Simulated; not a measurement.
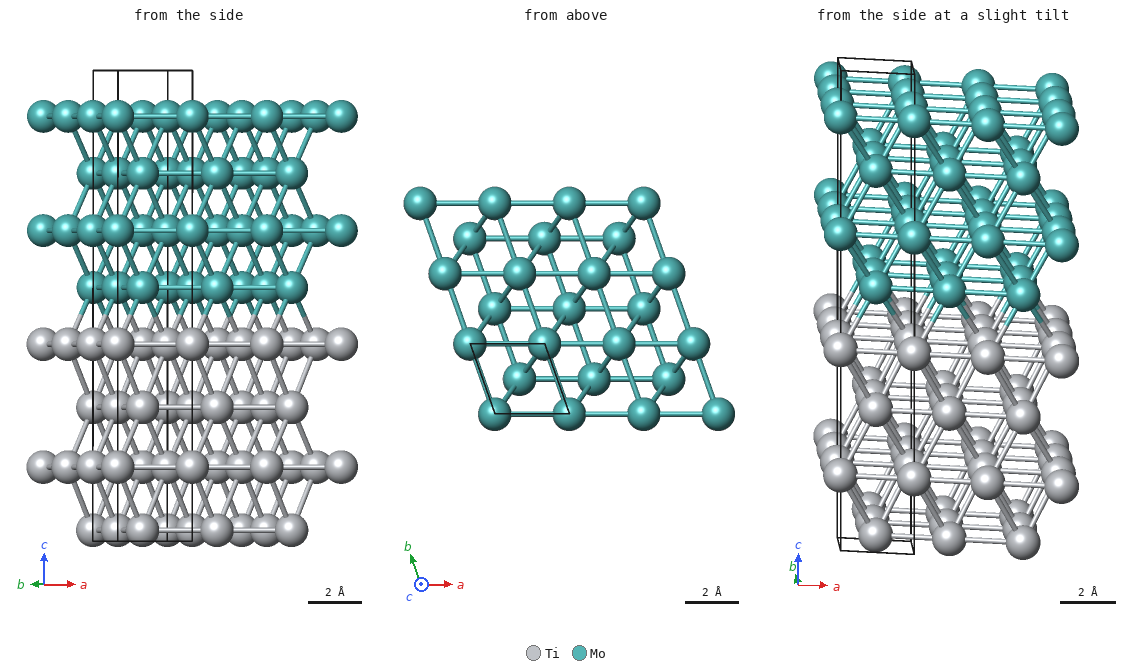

A ball-and-stick picture of a periodic stack of two materials, seen from the side, from above and from the side at a slight tilt; the box is the simulation cell in a reduced setting, and 3×3 cells are drawn in the plane (a layer on the cell's face shows at both ends).

### Name the layers and the planes on which they meet.

Ti (1 1 0) (Im-3m, 4 atoms) and Mo (1 1 0) (Im-3m, 4 atoms).

### Give the in-plane cell and the period of the stack.

The in-plane vectors are 2.82 and 2.82 Å long, those of Ti, to which Mo is strained; the stack repeats after 17.8 Å.

The atoms and the stacking vector were relaxed with the program, DFT PBE, scalar-relativistic, plane waves, PAW, the in-plane cell held. The two parents, named as they started, are listed structures, not always the stable forms, and thin layers can change their stacking on relaxation.

The PBE cell relaxation behind this (8 atoms in its input) took 2.3 min (wall time) on one thread of virtual AMD Turin (Zen 5), with a peak memory of 0.88 GiB. The host was shared, so the time is rough. The program was a development build.
